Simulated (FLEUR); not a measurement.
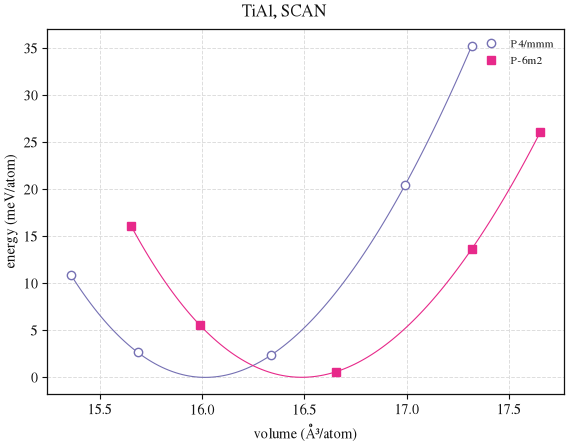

The figure shows the energy against volume, with one curve for each structure, for TiAl. Each energy curve has its own zero, so the curves don't rank the structures.

How it was computed, with FLEUR MaX-R8.1 (later development tree): all-electron LAPW DFT, no spin polarisation; energies at scaled volumes of the given cell, shape and fractions fixed, counted from the fit's minimum, third-order Birch-Murnaghan fit. Level: SCAN.

- occupations: Fermi–Dirac
- smearing width: 0.05 eV
- potentials: all electron

Settings that differ: P4/mmm: k mesh 9×9×7; P-6m2: k mesh 11×11×6.

> Order the curves by fitted equilibrium volume, smallest first.

P4/mmm 16.015, P-6m2 16.487 Å³/atom.

> Order the curves by fitted bulk modulus, smallest first.

P-6m2 112.7, P4/mmm 121.2 GPa.

Note: the atomic fractions, and in a volume scan the shape, are frozen while scaling, which makes layered, chain and framework solids too stiff.
